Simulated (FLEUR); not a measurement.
# SmS (Fm-3m) in FLEUR: further runs

One crystal, SmS, is run at these levels: PBEsol, PBE; tasks: single point.

Program: FLEUR MaX-R8.1 (later development tree). These are calculated values, not measurements. Logs are shortened: lines on timing, memory, paths and dates and some standing lists are left out, and cuts for length are marked.

**1. The crystal as given**

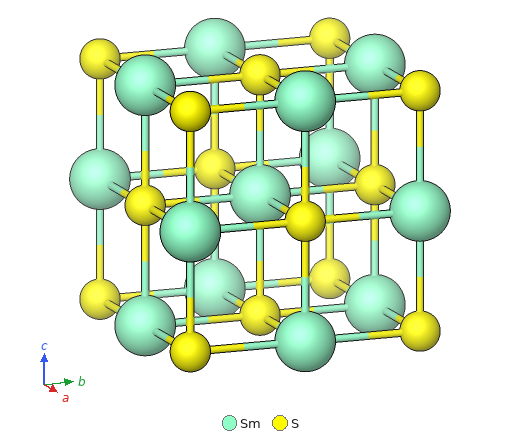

The structure, seen slightly off an axis (samarium green, sulfur yellow).

**2. Single point, PBEsol, collinear spin, ferromagnetic start**

File inp.xml:

```xml
<?xml version="1.0" encoding="UTF-8" standalone="no"?>
<fleurInput fleurInputVersion="0.39">
   <comment>
      SmS                                                                                                 
   </comment>
   <calculationSetup>
      <cutoffs Kmax="4.58" Gmax="14.2" GmaxXC="14.2" numbands="0"/>
      <scfLoop itmax="60" minDistance="0.00001" maxIterBroyd="15" imix="Anderson" alpha="0.05" precondParam="0.0" spinf="2.0" sdNocoIR="T"/>
      <coreElectrons ctail="T" frcor="F" kcrel="0" coretail_lmax="0"/>
      <xcFunctional name="PBEs" relativisticCorrections="F"/>
      <magnetism jspins="2"/>
      <soc l_soc="F" theta="0.0" phi="0.0" spav="F"/>
      <expertModes spex="0" secvar="F"/>
      <geometryOptimization l_f="T" forcealpha="1.0" forcemix="BFGS" epsdisp="0.0005" epsforce="0.0002"/>
      <ldaU l_linMix="F" mixParam="0.05" spinf="1.0"/>
   </calculationSetup>
   <cell>
      <bzIntegration valenceElectrons="22.0" mode="hist" fermiSmearingEnergy="0.00183747">
         <kPointListSelection listName="default-1"/>
         <!-- k-points included here -->
         <xi:include xmlns:xi="http://www.w3.org/2001/XInclude" href="kpts.xml"> </xi:include>
      </bzIntegration>
      <!-- symmetry operations included here -->
      <xi:include xmlns:xi="http://www.w3.org/2001/XInclude" href="sym.xml"> </xi:include>
      <bulkLattice scale="1.0">
         <bravaisMatrix>
            <row-1>    0.0000000000000000     5.5557948063239992     5.5557948063239992</row-1>
            <row-2>    5.5557948063239992     0.0000000000000000     5.5557948063239992</row-2>
            <row-3>    5.5557948063239992     5.5557948063239992     0.0000000000000000</row-3>
         </bravaisMatrix>
      </bulkLattice>
   </cell>
   <atomSpecies>
      <species name="Samarium (5.001" element="Sm" atomicNumber="62">
         <mtSphere radius="2.66" gridPoints="879" logIncrement="0.015"/>
         <atomicCutoffs lmax="10" lnonsphr="10"/>
         <electronConfig flipSpins="F">
            <coreConfig>(1s1/2) (2s1/2) (2p1/2) (2p3/2) (3s1/2) (3p1/2) (3p3/2) (4s1/2) (3d3/2) (3d5/2) (4p1/2) (4p3/2) (4d3/2) (4d5/2)</coreConfig>
            <valenceConfig>(5s1/2) (5p1/2) (5p3/2) (6s1/2) (4f5/2) (4f7/2)</valenceConfig>
            <stateOccupation state="(4f5/2)" spinUp="2.0719285714286" spinDown="0.4995"/>
            <stateOccupation state="(4f7/2)" spinUp="3.4285714285714" spinDown="0.0"/>
         </electronConfig>
         <energyParameters s="6" p="5" d="5" f="4"/>
         <lo type="SCLO" l="0" n="5" eDeriv="0"/>
         <lo type="HELO" l="1" n="6" eDeriv="0"/>
         <lo type="HELO" l="1" n="6" eDeriv="1"/>
         <lo type="SCLO" l="2" n="5" eDeriv="2"/>
         <lo type="SCLO" l="3" n="4" eDeriv="2"/>
      </species>
      <species name="Sulfur (S)" element="S" atomicNumber="16">
         <mtSphere radius="2.14" gridPoints="731" logIncrement="0.016"/>
         <atomicCutoffs lmax="9" lnonsphr="9"/>
         <electronConfig flipSpins="F">
            <coreConfig>(1s1/2) (2s1/2) (2p1/2) (2p3/2)</coreConfig>
            <valenceConfig>(3s1/2) (3p1/2) (3p3/2)</valenceConfig>
            <stateOccupation state="(3p1/2)" spinUp="0.666667" spinDown="0.666667"/>
            <stateOccupation state="(3p3/2)" spinUp="1.333333" spinDown="1.333333"/>
         </electronConfig>
         <energyParameters s="3" p="3" d="3" f="4"/>
         <lo type="SCLO" l="0" n="3" eDeriv="2"/>
         <lo type="SCLO" l="1" n="3" eDeriv="2"/>
         <lo type="SCLO" l="2" n="3" eDeriv="2"/>
         <lo type="SCLO" l="3" n="4" eDeriv="2"/>
      </species>
   </atomSpecies>
   <atomGroups>
      <atomGroup species="Samarium (5.001">
         <relPos label="                   1">1.000/2.000 1.000/2.000 1.000/2.000</relPos>
         <force calculate="T" relaxXYZ="TTT"/>
      </atomGroup>
      <atomGroup species="Sulfur (S)">
         <relPos label="                   2">.0000000000 .0000000000 .0000000000</relPos>
         <force calculate="T" relaxXYZ="TTT"/>
      </atomGroup>
   </atomGroups>
   <output dos="F" band="F" slice="F">
      <checks vchk="F" cdinf="F"/>
      <bandDOS minEnergy="-.5*Htr" maxEnergy="0.5*Htr" sigma="0.015" storeEVData="T"/>
      <vacuumDOS vacdos="F" integ="F" star="F" nstars="0" locx1="0.0" locy1="0.0" locx2="0.0" locy2="0.0" nstm="0" tworkf="0.0"/>
      <unfoldingBand unfoldBand="F" supercellX="1" supercellY="1" supercellZ="1"/>
      <plotting iplot="0" polar="F">
         <plot TwoD="T" vec1="  1.0  0.0  0.0" vec2="  0.0  1.0  0.0" vec3="  0.0  0.0  1.0" zero="  0.0  0.0  0.0" file="plot"/>
      </plotting>
      <chargeDensitySlicing numkpt="0" minEigenval="0.0" maxEigenval="0.0" nnne="0" pallst="F"/>
      <specialOutput eonly="F"/>
      <moessbauerParams electricFieldGradient="T" isomerShift="T" coreHyperfine="T" valenceHyperfine="T"/>
      <magneticCircularDichroism mcd="F" energyLo="-10.0" energyUp="0.0"/>
   </output>
  <!-- We include the file relax.xml here to enable relaxations (see documentation) -->
  <xi:include xmlns:xi="http://www.w3.org/2001/XInclude" href="relax.xml"> <xi:fallback/> </xi:include>
</fleurInput>
```

File crystal.txt:

```
SmS
&input cartesian=F /
0.0000000000  2.9400000000  2.9400000000
2.9400000000  0.0000000000  2.9400000000
2.9400000000  2.9400000000  0.0000000000
1.8897261246
1.0 1.0 1.0

2
62 0.5000000000  0.5000000000  0.5000000000 : 5.001
16 0.0000000000  0.0000000000  0.0000000000

&kpt div1=8 div2=8 div3=8 gamma=T /
```

Potentials or basis: all-electron, FLAPW.

On the command line:

```
> inpgen -f crystal.txt -profile fastHighL
> # inp.xml edited to the form shown
> fleur_MPI
```

Output:

```text
Welcome to FLEUR        (www.flapw.de)
      MaX-Release 8.1          (www.max-centre.eu)

 ========== k-point set info ==========
 Selected k-point list: default-1
 k-point list type: mesh
 8 x 8 x 8
 Number of k points: 29

 ------------Calculation Setup---------------------------
 Number of MPI-tasks      :            1
 Number of PE/node        :            1
 Number of OMP-threads    :            1
 Most efficient MPI parallelization for:
           1          29
 Additional eigenvalue parallelization possible
 Number of basis functions:          638
 Approximate size of matrices (H+S) per k-point:         0.006 GB
 --------------------------------------------------------
 Iteration:     1   Distance:      41.20887837 me/bohr^3
 Iteration:     2   Distance:       9.50210612 me/bohr^3
 Iteration:     3   Distance:      12.65563004 me/bohr^3
 Iteration:     4   Distance:      17.83151421 me/bohr^3
 Iteration:     5   Distance:      11.36917031 me/bohr^3
 Iteration:     6   Distance:       4.01175734 me/bohr^3
 Iteration:     7   Distance:       1.74196425 me/bohr^3
 Iteration:     8   Distance:       2.28174926 me/bohr^3
 Iteration:     9   Distance:       1.81496078 me/bohr^3
 Iteration:    10   Distance:       1.93521875 me/bohr^3
[... 16 lines left out ...]
 Iteration:    27   Distance:       0.01308335 me/bohr^3
 Iteration:    28   Distance:       0.00676507 me/bohr^3
 Iteration:    29   Distance:       0.00254971 me/bohr^3
 Iteration:    30   Distance:       0.00247050 me/bohr^3
 Iteration:    31   Distance:       0.00161613 me/bohr^3
 Iteration:    32   Distance:       0.00122190 me/bohr^3
 Iteration:    33   Distance:       0.00002445 me/bohr^3
 Iteration:    34   Distance:       0.00002081 me/bohr^3
 Iteration:    35   Distance:       0.00001222 me/bohr^3
 Iteration:    36   Distance:       0.00000575 me/bohr^3

 ********************************************************************
 Run finished successfully
 Stop message:
   Structural relaxation: Done
 ********************************************************************
```

Run time: 8.3 min. Hardware: 1 thread of Arm Neoverse V2, shared host; peak memory 0.09 GiB.

What came out:

```yaml
Free_energy: -294694.7695 eV
Band_gap_on_the_k_mesh: none (metal or under the smearing width)
Net_moment: 5.93 μB per cell
Site_moments: Sm +5.70; S -0.07 μB
Valence_electrons_inside_the_program's_atomic_spheres: Sm 13.79; S 4.36 (radii Sm 2.66, S 2.14 bohr)
```

Core levels (eV from the Fermi level):
| atom | levels |
| --- | --- |
| 1 Sm | 1s1/2 -46609.9, 2s1/2 -7609.8, 2p1/2 -7213.2, 2p3/2 -6610.7, 3s1/2 -1665.0, 3p1/2 -1494.2, 3p3/2 -1372.4, 4s1/2 -329.4, 3d3/2 -1076.0, 3d5/2 -1049.6, 4p1/2 -264.0, 4p3/2 -237.1, 4d3/2 -129.5, 4d5/2 -124.7 |
| 2 S | 1s1/2 -2395.7, 2s1/2 -205.6, 2p1/2 -151.5, 2p3/2 -150.2 |

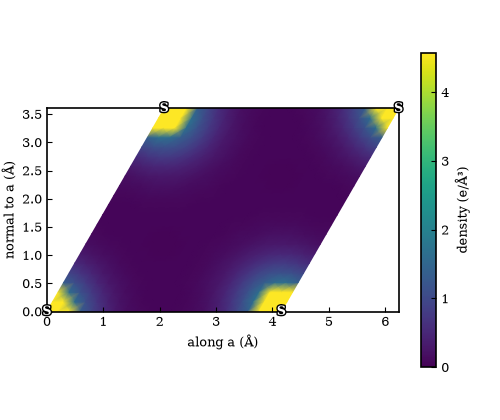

Electron density as the program wrote it (all-electron density) in the ac plane at y = 0.000 (fractional), which holds S.

Caveat: the magnetic or orbital state may not be the lowest; spin-orbit coupling is left out, which moves the levels of the heavy elements; without U or exact exchange the open f shell lies at the Fermi level, which spoils levels, moments and volumes.

**3. Single point, PBE, collinear spin, ferromagnetic start**

Edit inp.xml of step 2 so:

```diff
@@ -9,3 +9,3 @@
       <coreElectrons ctail="T" frcor="F" kcrel="0" coretail_lmax="0"/>
-      <xcFunctional name="PBEs" relativisticCorrections="F"/>
+      <xcFunctional name="pbe" relativisticCorrections="F"/>
       <magnetism jspins="2"/>
@@ -33,3 +33,3 @@
    <atomSpecies>
-      <species name="Samarium (5.001" element="Sm" atomicNumber="62">
+      <species name="Samarium (6.501" element="Sm" atomicNumber="62">
          <mtSphere radius="2.66" gridPoints="879" logIncrement="0.015"/>
@@ -39,3 +39,3 @@
             <valenceConfig>(5s1/2) (5p1/2) (5p3/2) (6s1/2) (4f5/2) (4f7/2)</valenceConfig>
-            <stateOccupation state="(4f5/2)" spinUp="2.0719285714286" spinDown="0.4995"/>
+            <stateOccupation state="(4f5/2)" spinUp="2.5714285714286" spinDown="0.0"/>
             <stateOccupation state="(4f7/2)" spinUp="3.4285714285714" spinDown="0.0"/>
@@ -66,3 +66,3 @@
    <atomGroups>
-      <atomGroup species="Samarium (5.001">
+      <atomGroup species="Samarium (6.501">
          <relPos label="                   1">1.000/2.000 1.000/2.000 1.000/2.000</relPos>
```

Edit crystal.txt of step 2 so:

```diff
@@ -9,3 +9,3 @@
 2
-62 0.5000000000  0.5000000000  0.5000000000 : 5.001
+62 0.5000000000  0.5000000000  0.5000000000 : 6.501
 16 0.0000000000  0.0000000000  0.0000000000
```

Potentials or basis: all-electron, FLAPW.

On the command line:

```
> inpgen -f crystal.txt -profile fastHighL
> # inp.xml edited to the form shown
> fleur_MPI
```

It took 7.3 min on 1 thread of Arm Neoverse V2, shared host; peak memory 0.08 GiB.

It converged, with:

| Quantity | Value |
| --- | --- |
| Free energy | -294811.7916 eV |
| Band gap on the k mesh | none (metal or under the smearing width) |
| Net moment | 5.94 μB per cell |
| Site moments | Sm +5.70; S -0.07 μB |
| Valence electrons inside the program's atomic spheres | Sm 13.79; S 4.39 (radii Sm 2.66, S 2.14 bohr) |

Levels at points of the mesh, in eV from the Fermi level:
Spin up:
```
           k point  band 11  band 12  band 13  band 14  band 15  band 16  band 17  band 18
(0.00, 0.00, 0.00)    -0.32    -0.15     0.30     0.30     0.30     0.91     0.91     0.91
(0.00, 0.00, 0.50)    -0.32    -0.26    -0.13    -0.13     0.02     3.10     3.24     3.65
(0.00, 0.50, 0.50)    -0.32    -0.32    -0.16     0.04     0.07     0.07     3.02     3.59
```
Spin down:
| k point | band 6 | band 7 | band 8 | band 9 | band 10 | band 11 |
| --- | --- | --- | --- | --- | --- | --- |
| (0.00, 0.00, 0.00) | -2.68 | -2.68 | -2.68 | 1.64 | 1.64 | 1.64 |
| (0.00, 0.00, 0.50) | -5.25 | -3.91 | -3.91 | 2.58 | 3.44 | 3.44 |
| (0.00, 0.50, 0.50) | -3.71 | -2.98 | -2.98 | -0.39 | 3.40 | 3.51 |

Core levels (eV from the Fermi level):
| atom | levels |
| --- | --- |
| 1 Sm | 1s1/2 -46630.0, 2s1/2 -7612.8, 2p1/2 -7215.0, 2p3/2 -6612.2, 3s1/2 -1665.8, 3p1/2 -1494.7, 3p3/2 -1372.8, 4s1/2 -329.9, 3d3/2 -1076.2, 3d5/2 -1049.7, 4p1/2 -264.3, 4p3/2 -237.5, 4d3/2 -129.7, 4d5/2 -124.9 |
| 2 S | 1s1/2 -2399.9, 2s1/2 -206.0, 2p1/2 -151.6, 2p3/2 -150.4 |

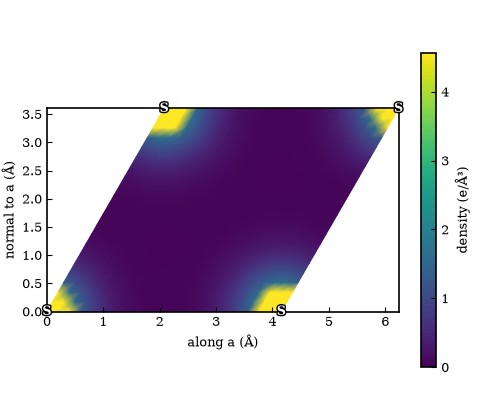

Electron density as the program wrote it (all-electron density) in the ac plane at y = 0.000 (fractional), which holds S.

Caveat: the magnetic or orbital state may not be the lowest; spin-orbit coupling is left out, which moves the levels of the heavy elements; without U or exact exchange the open f shell lies at the Fermi level, which spoils levels, moments and volumes. With open d or f shells a metallic result of PBE can be an artefact of self-interaction; +U or a hybrid may open a gap.
